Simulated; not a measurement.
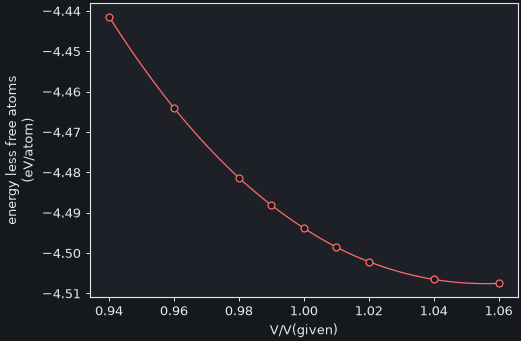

The picture above shows the energy less free atoms against V/V(given) for Ge, space group Fd-3m (No. 227).

Cell as given: a = 4.000 Å, b = 4.000 Å, c = 4.000 Å, α = 60.00°, β = 60.00°, γ = 60.00°; 2 atoms.

Method: periodic Kohn-Sham DFT of a crystal at fixed atoms, scaled to the stated factor times the given cell; pressure positive in compression, energy less spherical unpolarised free atoms. Level: PBE.

```json
{"setting": "method", "value": "all-electron LAPW"}
{"setting": "relativity", "value": "scalar"}
{"setting": "k mesh", "value": "10×10×10"}
{"setting": "occupations", "value": "Fermi–Dirac"}
{"setting": "smearing width", "value": "0.05 eV"}
{"setting": "basis error target", "value": "0.25 (meV/atom)"}
{"setting": "nucleus", "value": "Gaussian"}
```

V(given) is 22.64 Å³/atom.

Give the values behind the plot as a table.

```tsv
V/V(given)	energy less free atoms (eV/atom)
0.94	-4.4414
0.96	-4.4640
0.98	-4.4813
0.99	-4.4881
1.00	-4.4938
1.01	-4.4985
1.02	-4.5021
1.04	-4.5065
1.06	-4.5075
```

Caveats: small gap, it may come from the mesh.

Run times: 9 timed runs behind this (inputs of 2 atoms) took 21 to 41 s of wall time each (median 28 s), on one thread of Arm Neoverse V1. Launch command: `dft run input.yaml --threads 1 --pin off --max-ram 3072MiB --backend cpu --events-out ev --progress --plain --runs-dir out`. The hosts were shared with other jobs. The program was a development build.
